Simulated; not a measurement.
**O: density, localisation and related maps**

```
O
1.0
     2.84670    0.00000    0.00000
    -1.42335    2.46531    0.00000
     0.00000    0.00000   10.48052
O
6
Cartesian
  0.0000 0.0000 0.6047
  1.4234 0.8218 4.0982
  0.0000 1.6436 7.5918
  1.4234 0.8218 2.8887
  0.0000 1.6436 6.3823
  0.0000 0.0000 9.8758
```

Space group R-3m; changed on purpose from its base cell (strain +0.000 along x and y, +0.025 along z, atoms carried along); computed pressure about 6 GPa in this cell; spin-polarised.

These are results of DFT PBEsol, scalar-relativistic, plane waves, PAW, not measurements.

The density is the valence pseudo-density of a PAW calculation; it isn't the true density close to the nuclei.

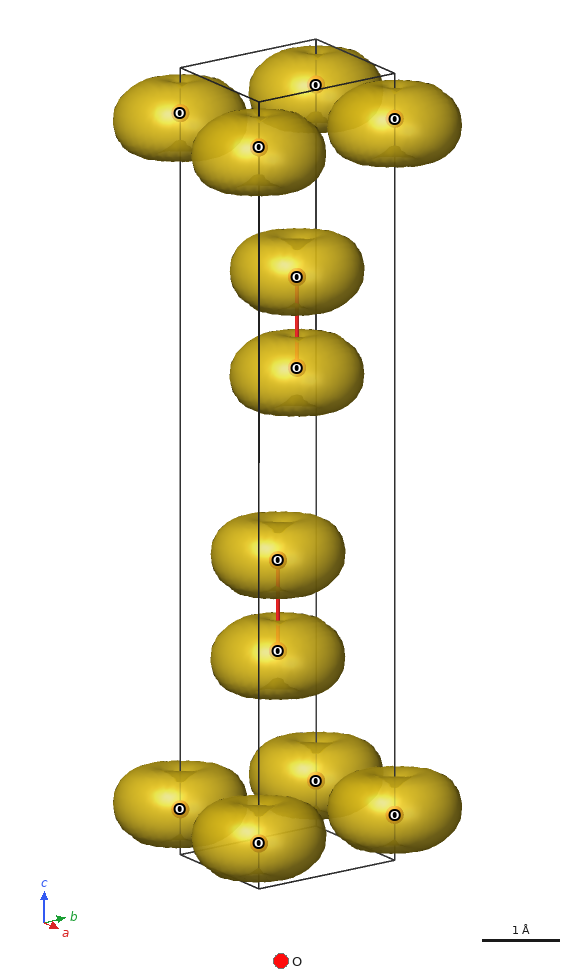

Figure 1. Isosurfaces of the magnetisation density (up minus down) at +0.1 (yellow) and −0.1 e/Å³ (cyan), seen slightly off an axis. Sticks mark near contacts.

Describe the spin distribution.

Answer. The largest spin moments sit on O: +0.5 μB (×6) in one cell of 6 atoms: parallel moments (a ferromagnetic arrangement) in this solution. The cell of the calculation (2 atoms) carries 2.0 μB of net spin moment. Only one sign reaches the isovalue.

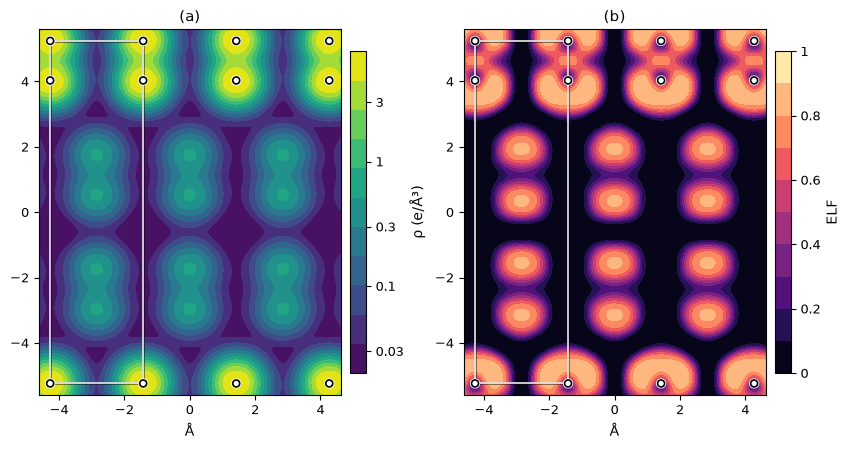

Figure 2. (a) valence pseudo-density; (b) electron localisation function on the (010) plane of the conventional cell. Circles mark the nuclei in the plane (O).

Interpret the plot.

Answer. The section cuts through O sites. Atoms just off the plane (O, 0.8 Å away) can leave unmarked features too. O–O (1.21 Å): ρ is about 3.7 e/Å³ halfway; the ELF peaks at about 0.75 between the atoms. Between the atoms the lowest density in this plane is 0.01 e/Å³.

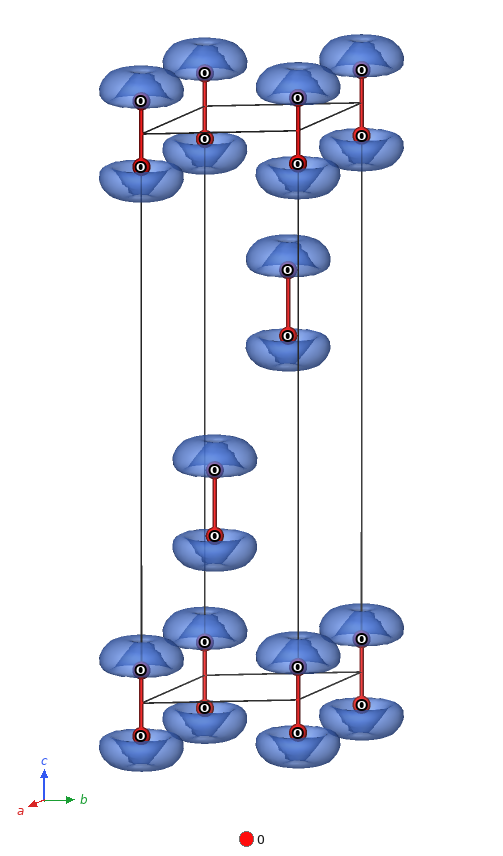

Figure 3. Isosurface of the electron localisation function at 0.85 (blue), seen slightly off an axis. Only the valence region is drawn (cores and ρ < 0.01 e/Å³ removed). Sticks mark near contacts.

Where are the electrons localised?

Answer. The surface consists of six rings or bowls of non-bonding electrons around O, counted in one cell of 6 atoms. Any copies at cell faces, edges or corners count once.

Does the calculation make it a metal, or give it a gap?

Answer. It is metallic or semimetallic at this level of theory: no gap opens.

Time and hardware: the PBEsol single point behind this (2 atoms in its input) took 35 s of wall time on one thread of virtual AMD Turin (Zen 5), with a peak memory of 0.54 GiB. The command was `dft run input.yaml --threads 1 --pin off --max-ram 2560MiB --backend cpu --events-out ev --progress --plain --runs-dir out`. The host was shared, and the program was a development build.
